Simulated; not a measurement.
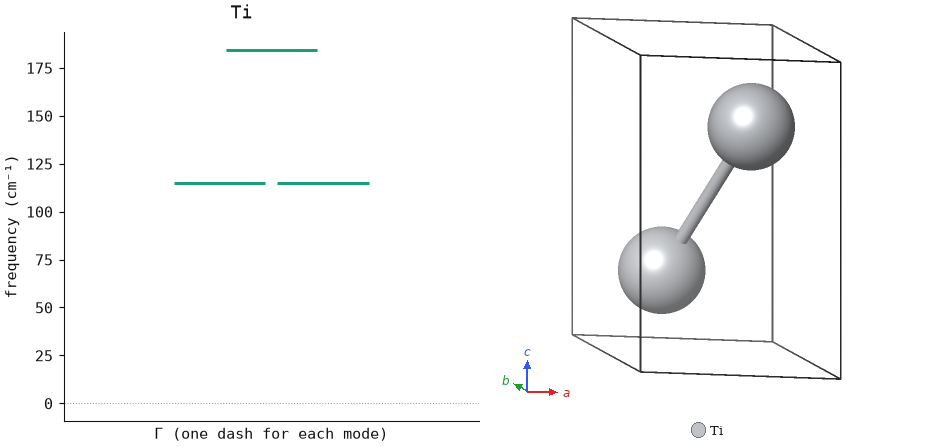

Zone-centre optical phonon frequencies (the three acoustic modes are left out) for Ti, space group P6_3/mmc (No. 194). The conventional cell is drawn beside the plot.

No frequency is imaginary, so the structure is stable to these displacements (zone-boundary modes weren't tested here). The highest mode lies at 184.5 cm⁻¹. The optical modes lie at 114.7 (×2), 184.5 cm⁻¹.

Computed with an electronic-structure code: harmonic phonon frequencies at the zone centre with atoms at rest in the given cell, without the long-range term of polar modes, the three translations left out, imaginary frequencies are negative; plane waves with PAW datasets, Γ-centred k mesh. Level: PBE, no spin polarisation.

wave cutoff 420 eV; k mesh 18×18×10; occupations Fermi–Dirac; smearing width 0.15 eV; volume relative to the relaxed cell 1.02; phonon method linear response.

Starting cell:
```
CELL_PARAMETERS angstrom
2.96028 0.00000 0.00000
-1.48014 2.56367 0.00000
0.00000 0.00000 4.69401
ATOMIC_POSITIONS crystal
Ti 0.33333 0.66667 0.25000
Ti 0.66667 0.33333 0.75000
```

Note: metal sensitive to the k mesh.

Cost: the PBE phonon run behind this took 64 s of wall time on one thread of Intel Xeon Platinum 8375C (Ice Lake), with a peak memory of 1.4 GiB. Command: `dft run input.yaml --threads 1 --pin off --max-ram 3072MiB --backend cpu --events-out ev --progress --plain --runs-dir out`. The host was shared with other jobs. The program was a development build.
